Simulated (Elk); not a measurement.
Cell and atoms:

```yaml
crystal:
  lattice:
    - [2.70580, 0.00000, 0.00000]
    - [-1.35290, 2.34329, 0.00000]
    - [0.00000, 0.00000, 4.28190]
  atoms:
    - { symbol: Ru, position: [0.33333, 0.66667, 0.25000] }
    - { symbol: Ru, position: [0.66667, 0.33333, 0.75000] }
```

What does this file describe?

The element is ruthenium. The symmetry is that of P6_3/mmc (No. 194), on a primitive hexagonal lattice. Its structure type: hexagonal close-packed (Mg type). The cell holds two atoms. Ru is surrounded by twelve Ru in an anticuboctahedral arrangement at 2.65 to 2.71 Å. The bonds build a three-dimensional framework.

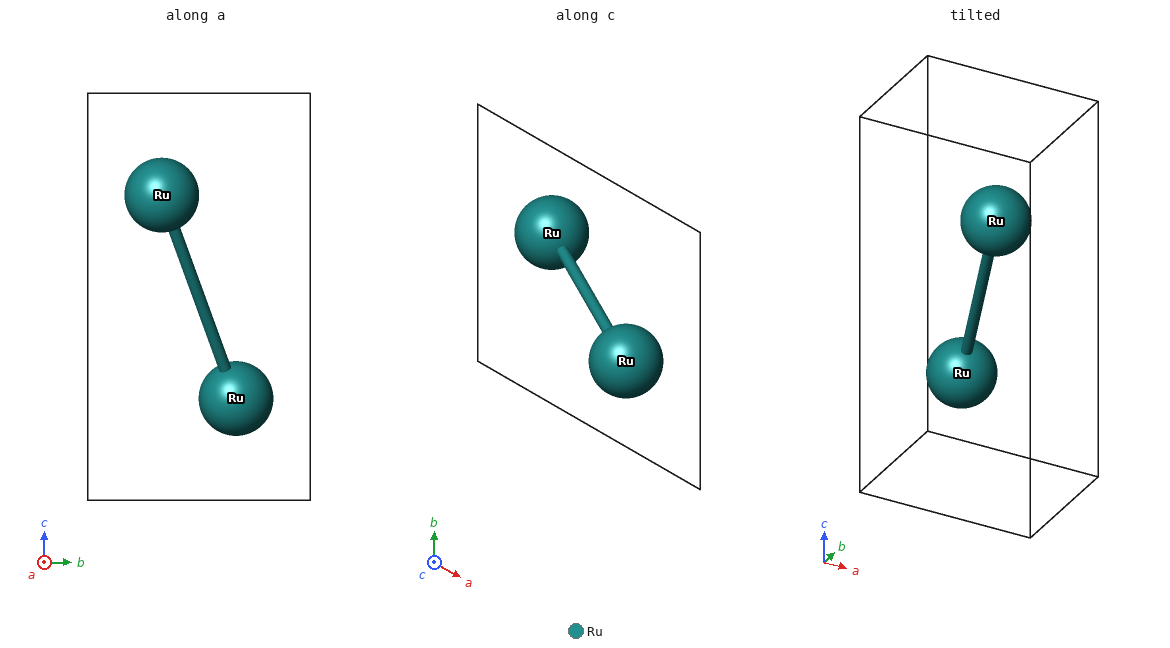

The figure gives a ball-and-stick picture of the atoms, viewed along the a axis, along the c axis and slightly off an axis. The wireframe shows the conventional unit cell.

The structure comes from a structure as deposited in the Crystallography Open Database. Earlier steps of the study may have refined or changed the cell and positions. Elk was used for an electronic-structure calculation on it.

Timing: the Elk run behind this (2 atoms in its input) took 77 s of wall time on one thread (processor not recorded).
